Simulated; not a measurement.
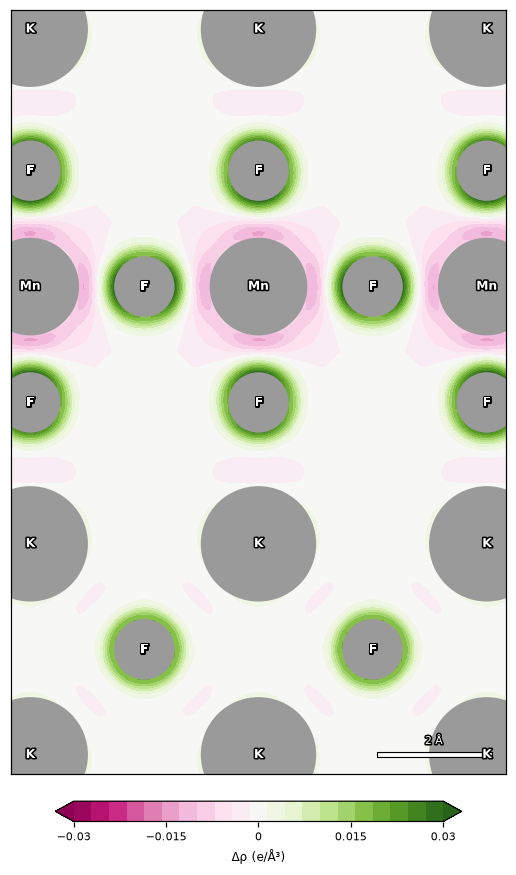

K$_{2}$MnF$_{4}$: difference of two self-consistent densities at the same geometry, ρ(r2SCAN+U) − ρ(PBE+U), on the (100) plane of the conventional cell. Grey discs cover the cores, where the PAW densities can't be compared. Cores are masked to 1.0 Å (K), 0.9 Å (Mn) and 0.6 Å (F).

Space group I4/mmm; spin-polarised. Effective Hubbard U: 3.9 eV on Mn d. The cell comes from a database of computed structures, not from a measurement.

Both runs: unnamed code, scalar-relativistic, plane waves and PAW, same cutoff, k-points and PAW files (made with PBE).

Q: How does the change of level move the electrons?

A: Against PBE+U, and outside the masked cores, the largest gain lies at the edge of the masked core of F, and the largest loss, 0.013 e/Å³, lies 1.0 Å from a manganese nucleus and 1.1 Å from a fluorine one.
Bader charges are K +0.88, Mn +1.60 and F −0.84 e with PBE+U and K +0.89, Mn +1.65 and F −0.86 e with r2SCAN+U.
At this volume the pressure is 4 GPa with PBE+U and 1 GPa with r2SCAN+U.
The gap on the mesh is 2.74 eV with PBE+U and 3.46 eV with r2SCAN+U.
The integrated |spin density| goes from 5.0 to 5.0 μB in the cell of the calculation.

Timing: of two timed runs behind this (inputs of 7 atoms), the shorter took 86 s of wall time and the longer 1.8 min, on 2 threads of Arm Neoverse N1. Launch command: `dft run input.yaml --threads 2 --pin off --max-ram 4096MiB --backend cpu --events-out ev --progress --plain --runs-dir out`. The hosts were shared, so the times are rough. The program was a development build.
